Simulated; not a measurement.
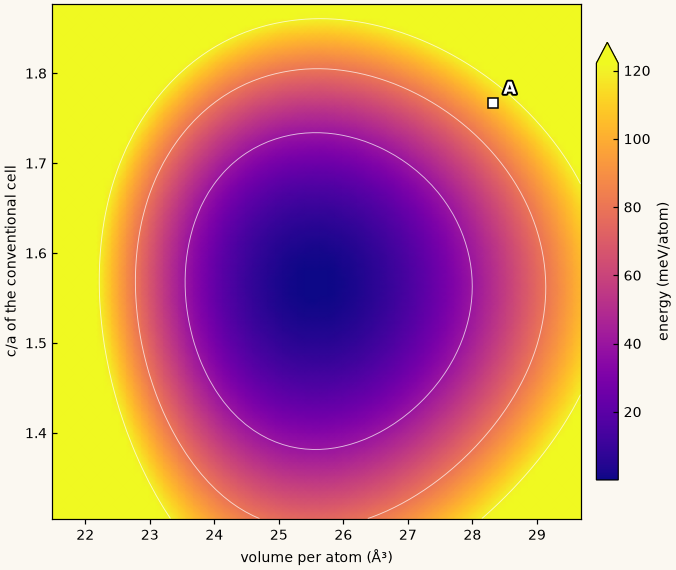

SnSe₂ (P-3m1, No. 164; 3 atoms in the cell). The energy is mapped over volume and the cell's shape. The first coordinate is: volume per atom; the second: c/a of the conventional cell. Nothing is relaxed (fractional coordinates fixed). Grid: 7 × 7 points. Points are written as (first, second). Energies: meV/atom, counted from the lowest grid point. The band gap closes in part of the range. Method: DFT PBE+D3(BJ), scalar-relativistic, plane waves, PAW. Settings: cutoff 420 eV, k-mesh 12×12×6 in the order of the run's cell vectors, gaussian smearing 0.03 eV, no spin polarisation.

Drawn: a smooth colour map with a few white contour lines, one colour for all values above the top of the scale, the point A. Between grid points the surface is interpolated.

Which way does the force act at A, and how strong is it?

A, at (28.31 Å³, 1.767), is not a stationary point. The computed force is 33 meV/atom for each Å³ towards smaller values of volume per atom and 530 meV/atom for each unit towards smaller values of c/a of the conventional cell.

Run time: the run behind this (3 atoms in its input) took 4.7 min of wall time on one thread of Intel Xeon 6975P-C (Granite Rapids). The command was `dft run input.yaml --threads 1 --pin off --max-ram 2048MiB --backend cpu --events-out ev --progress --plain --runs-dir out`. The host was shared, so the time is rough. The program was a development build.
